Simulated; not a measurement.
```
In Ga As
1.0
     4.15294    0.00000    0.00000
    -2.07647    3.59655    0.00000
     0.00000    0.00000   20.42399
In Ga As
3 3 6
Direct
  0.33333 0.66667 0.29102
  0.00000 0.00000 0.62435
  0.66667 0.33333 0.95768
  0.00000 0.00000 0.12499
  0.66667 0.33333 0.45832
  0.33333 0.66667 0.79166
  0.00000 0.00000 0.00527
  0.66667 0.33333 0.33860
  0.33333 0.66667 0.67193
  0.33333 0.66667 0.16206
  0.00000 0.00000 0.49539
  0.66667 0.33333 0.82873
```

Space group R3m; a structure from a database of computed crystals, not necessarily the ambient phase.

The calculation used DFT PBEsol, scalar-relativistic, plane waves, PAW.

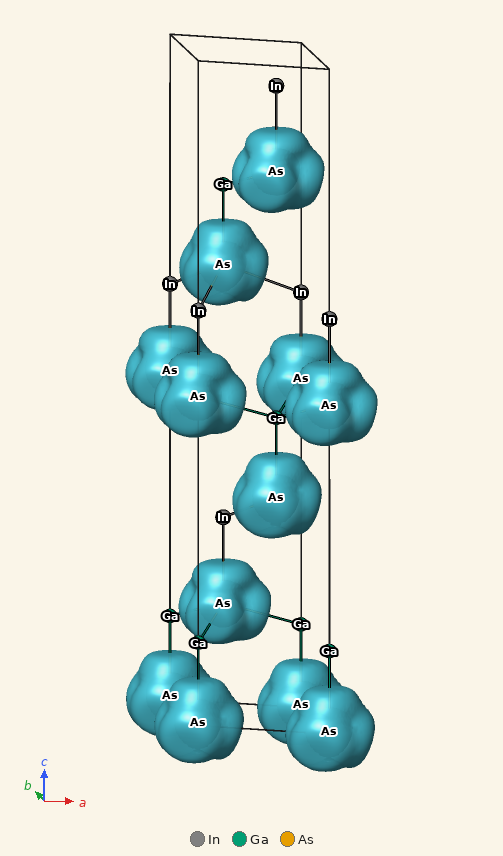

InGaAs2. Isosurface of the electron localisation function at 0.6 (cyan), seen slightly off an axis. Only the valence region is drawn (cores and ρ < 0.01 e/Å³ removed). Sticks mark near contacts.

In a PAW calculation such maps are meaningful between the atoms, not at the nuclei.

Q: Describe the localisation domains.

A: The surface consists of six regions on As in which the atom's valence shell and bonds are merged, counted in one cell of 12 atoms. Any copies at cell faces, edges or corners count once.

Values along the shortest contacts:
Ga–As (2.45 Å): the ELF peaks at about 0.75 between the atoms. In–As (2.59 Å): the ELF peaks at about 0.75 between the atoms.

Time and hardware: the PBEsol single point behind this (4 atoms in its input) needed 42 s (wall time) on 2 threads of Arm Neoverse V2, with a peak memory of 0.72 GiB. Launch command: `dft run input.yaml --threads 2 --pin off --max-ram 5120MiB --backend cpu --events-out ev --progress --plain --runs-dir out`. The host was shared, so the time is rough. The program was a development build.
